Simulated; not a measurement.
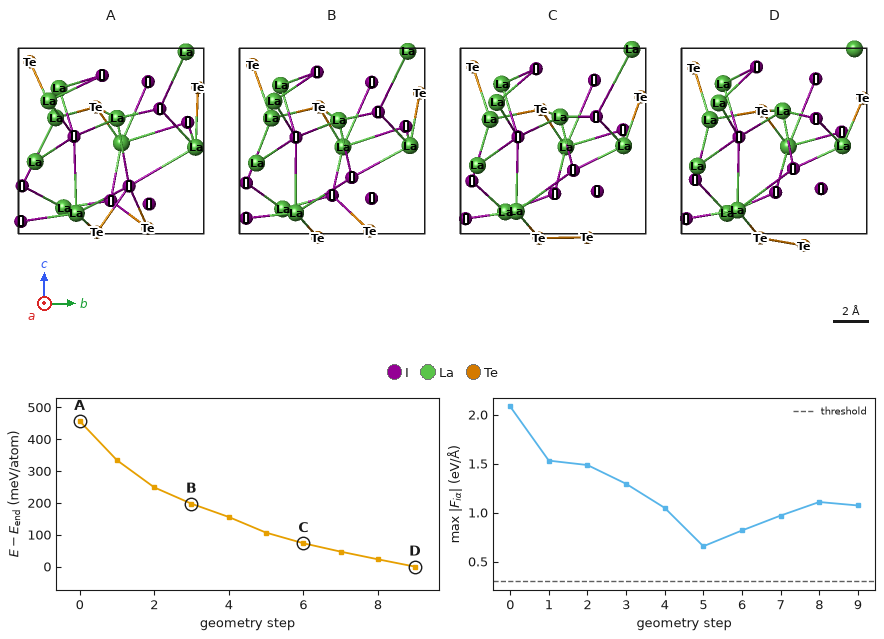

Frames of a relaxation of an amorphous cell of composition La2TeI2 (coarse preliminary run), marked on the history of the run. The picture is a ball-and-stick view of the cell of the calculation, seen along the a axis.

These are results of DFT PBE, scalar-relativistic, plane waves, PAW, not measurements. Settings: plane-wave cutoff 420 eV; k-point mesh 1 × 1 × 1; occupations gaussian; smearing width 0.1 eV; no spin polarisation; atoms relaxed in a fixed cell; force threshold 0.3 eV/Å; at most 10 steps.

### What happens along the run?

The relaxation stopped without meeting its thresholds, so the last structure isn't shown to be converged. It used up its limit of 10 steps. The atom that moves furthest is a Te atom (1.22 Å along [2 −1 −3]). By element the largest moves are Te 1.22 Å, I 1.03 Å, La 0.93 Å. The cell doesn't change. Some distances before and after: La–Te 5.185 → 3.327 Å, I–Te 3.199 → 4.653 Å, I–La 4.439 → 3.132 Å, I–Te 3.240 → 4.437 Å. New near contacts form: I–La (4.81 → 3.89 Å), I–La (4.93 → 4.01 Å), La–Te (5.19 → 3.33 Å). Near contacts open: I–Te (3.20 → 4.65 Å). Among the angles between lasting bonds that change: La–Te–La 90.3° → 126.9°, I–La–I 107.6° → 75.6°, La–I–La 146.3° → 175.8°. Over 9 geometry steps the energy falls by 457 meV per atom. Largest force component: 2.1 eV/Å at the start, 1.1 eV/Å at the end. Cost: 100 s on 8 threads of Intel(R) Xeon(R) Processor @ 2.70GHz (shared host), peak memory 1.3 GiB. From step 0 to 3: I atoms move most (0.52 Å), energy −260 meV per atom. From step 3 to 6: a Te atom moves most (0.50 Å), energy −124 meV per atom. From step 6 to 9: a Te atom moves most (0.58 Å), energy −73.6 meV per atom.
